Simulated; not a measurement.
**SnO$_{2}$: 8 runs along one coordinate**

System: SnO$_{2}$ (6 atoms in the cell).
Method: DFT LDA, scalar-relativistic, plane waves, PAW, no spin polarisation.

The 8 runs differ only in the geometry, by a strain of the cell at fixed fractional positions. Against run 5, the strain is εyy = η. The structure derives from a Materials Project entry.

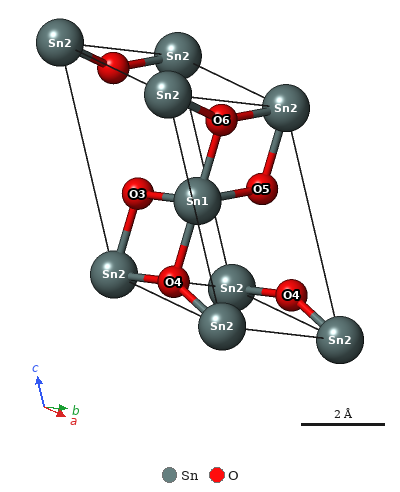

Figure 1. The structure of run 5 (ball-and-stick view of the reduced cell, seen at an oblique angle; atoms are numbered from 1 in the order of the input).

**Input of run 5**
```yaml
crystal:
  lattice:
    - [-1.9861130355, 2.0357658614, 5.0901677926]
    - [1.9861130355, -2.0357658614, 5.0901677926]
    - [1.9861130355, 2.0357658614, -5.0901677926]
  atoms:
    - { symbol: Sn, position: [0.75, 0.25, 0.5] }
    - { symbol: Sn, position: [0.0, 0.0, 0.0] }
    - { symbol: O, position: [0.7969975836, 0.7969975836, 0.0] }
    - { symbol: O, position: [0.9530024164, 0.4530024164, 0.5] }
    - { symbol: O, position: [0.2030024164, 0.2030024164, 0.0] }
    - { symbol: O, position: [0.5469975836, 0.0469975836, 0.5] }
basis:
  ecutwfc: 420
kpoints:
  mp_grid: { grid: [10, 10, 10] }
hamiltonian:
  xc: lda
scf:
  occupations: { method: gaussian, width: 0.05 }
output:
  forces: true
  stress: true
  eigenvalues: true
```

Command:
```bash
dft run input.yaml --threads 1 --pin off --max-ram 2560MiB --backend cpu --events-out ev --progress --plain --runs-dir out
```

Run 3 differs from it as follows:
```diff
-    - [-1.9861130355, 2.0357658614, 5.0901677926]
-    - [1.9861130355, -2.0357658614, 5.0901677926]
-    - [1.9861130355, 2.0357658614, -5.0901677926]
+    - [-1.9861130355, 1.8868073837, 5.0901677926]
+    - [1.9861130355, -1.8868073837, 5.0901677926]
+    - [1.9861130355, 1.8868073837, -5.0901677926]
```

**Results, with one run withheld**

```tsv
run	strain parameter η (%)	free energy per atom, from the lowest run given (meV)	pressure (GPa)	gap on the mesh (eV)
1	−12.1951	217.41	28.71	2.68
2	−9.7561	106.98	18.96	2.49
3	−7.3171	?	?	?
4	−4.8780	1.66	4.92	1.97
5	0.0000	0.00	−3.89	1.52
6	2.4390	24.29	−6.91	1.33
7	4.8780	60.03	−9.22	1.14
8	7.3171	104.15	−10.96	0.91
```

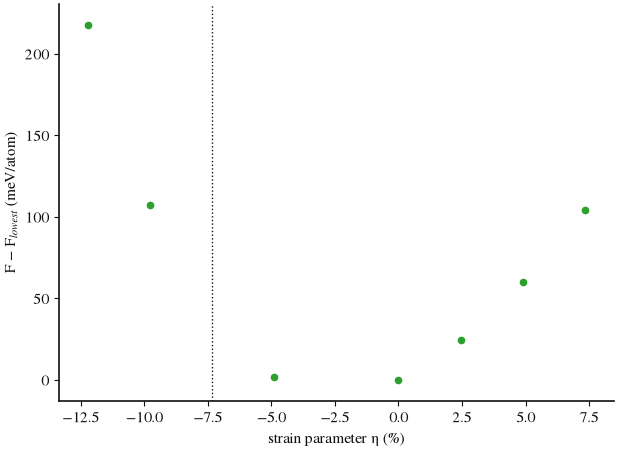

Figure 2. Free energy per atom of the runs given; the dotted line marks run 3.

What should run 3 give?

A cubic polynomial in the coordinate, fitted to the 7 runs given, misses them by at most 1.97 meV per atom. With x = η + 1.7422, it reads F = −9.9696 + 2.4304 x + 1.6654 x² − 0.061095 x³ (meV per atom). At run 3 it gives 38.83 meV per atom, and the run itself gives 37.98. The fit has its minimum at η = −2.4447 %. The gap on the mesh goes, without turning, from 2.68 eV in run 1 to 0.91 eV in run 8; run 3 has 2.24 eV. These are gaps of this functional on this mesh, which can miss the band edges; they aren't the measured gap.

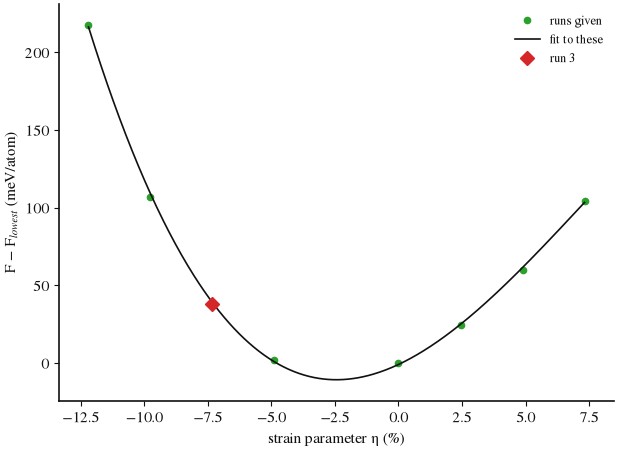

Figure 3. The fit and the withheld run.

**Output, shortened to warnings, some set-up lines, iterations and results (run 3)**
```
Basis set: ecut = 420 eV, 1497 PW (Γ), FFT grids on a1+a3, a2+a3, a3
Symmetry: 8 space group operations
k-points: 171 of 1000
Initial density: superposition of atomic densities (neutral atoms: chi_scale 0, normalization atom), corrected by the library's trained network
[...]
SCF iter   1: F=—  HF=-13979.587625 eV  |F-HF|=—  |Δ(HF+E_count)|=         —  Δρ=1.61e-2  dr2=1.63e-1  ethr=1.77e-3  ⟨swp⟩=6.3  Hψ=24709  notcnv=0  defer=11
SCF iter   2: F=—  HF=-13979.540575 eV  |F-HF|=—  |Δ(HF+E_count)|=   4.70e-2  Δρ=4.43e-3  dr2=6.28e-3  ethr=3.13e-4  ⟨swp⟩=2.3  Hψ=9852  notcnv=0  defer=304
SCF iter   3: F=—  HF=-13979.538461 eV  |F-HF|=—  |Δ(HF+E_count)|=   2.11e-3  Δρ=1.84e-3  dr2=1.59e-3  ethr=1.21e-5  ⟨swp⟩=2.4  Hψ=9404  notcnv=0  defer=133
SCF iter   4: F=—  HF=-13979.538038 eV  |F-HF|=—  |Δ(HF+E_count)|=   4.24e-4  Δρ=5.72e-4  dr2=2.09e-4  ethr=3.05e-6  ⟨swp⟩=2.6  Hψ=8388  notcnv=0  defer=133
SCF iter   5: F=—  HF=-13979.538014 eV  |F-HF|=—  |Δ(HF+E_count)|=   2.36e-5  Δρ=2.55e-4  dr2=4.34e-5  ethr=4.02e-7  ⟨swp⟩=2.0  Hψ=7211  notcnv=0  defer=133
SCF iter   6: F=—  HF=-13979.538011 eV  |F-HF|=—  |Δ(HF+E_count)|=   3.33e-6  Δρ=6.27e-5  dr2=3.71e-6  ethr=8.34e-8  ⟨swp⟩=2.0  Hψ=6812  notcnv=0  defer=133
SCF iter   7: F=-13979.538012 eV  HF=-13979.538012 eV  |F-HF|=1.44e-8  |Δ(HF+E_count)|=   1.19e-6  Δρ=1.03e-5  dr2=8.06e-8  ethr=1.92e-10  ⟨swp⟩=8.2  Hψ=27111  notcnv=0
SCF 1 converged in 7 iterations: F = -13979.538012 eV  dr2 = 8.06e-8
SCF converged after 7 iterations
Free energy (F): -13979.538012 eV
Harris-Foulkes:  -13979.538012 eV  (|F-HF|=1.44e-8)
Internal energy: -13979.538012 eV  (E = F + TS)
E sigma→0 (E₀):  -13979.538012 eV
Fermi energy:    8.711543 eV
--- Per-component energies (eV) ---
  E_band       = -187.368951
  E_kinetic    = 1088.400607
  E_local      = -3437.308753  (includes V_loc(G=0)·N_el)
  E_nonlocal   = 152.363503
  E_hartree    = 1736.365752
  E_xc         = -1043.384573
  E_vxc        = -566.184000  (∫ρ·V_xc dr)
  E_paw        = -8604.765290  (= ΣΔE_a)
  E_vpaw       = -897.397939  (= ΣTr[D̂ρ^β])
  E_aug_tail   = 0.010065  (compensation charges beyond the density's cutoff)
  E_ewald      = -3872.456805
  E_core_change = 1.237482  (= ΣΔE_core)
  E_smearing   = -0.000000  (= −TS)
  E_closure    = 0.000000  (closes the sum)
  Σ components = -13979.538012   (vs F -13979.538012, Δ=0.00e0)
--- Forces (eV/Å), atoms counted from 1 ---
  atom   1  Sn     0.00000000     0.00000000     1.34398056
  atom   2  Sn    -0.00000000    -0.00000000    -1.34398056
  atom   3  O     -0.00000000    -0.00000000    -0.07221682
  atom   4  O      0.00000000     0.00000000     0.07221682
  atom   5  O     -0.00000000    -0.00000000    -0.18785165
  atom   6  O      0.00000000     0.00000000     0.18785165
  max |Σ_I F_I| component: 4.34e-19 eV/Å
--- Stress (GPa, compression-positive) ---
        1.403686      -0.000000       0.000000
       -0.000000      24.584979      -0.000000
        0.000000      -0.000000       7.465018
  P = ⅓ Tr σ = 11.1512 GPa (111.512 kbar)
```

Timing: 8 timed runs behind this (LDA single point; inputs of 6 atoms) took 15 to 30 s of wall time each (median 20 s), on one thread of virtual AMD Turin (Zen 5). The hosts were shared, so the times are rough. The program was a development build.
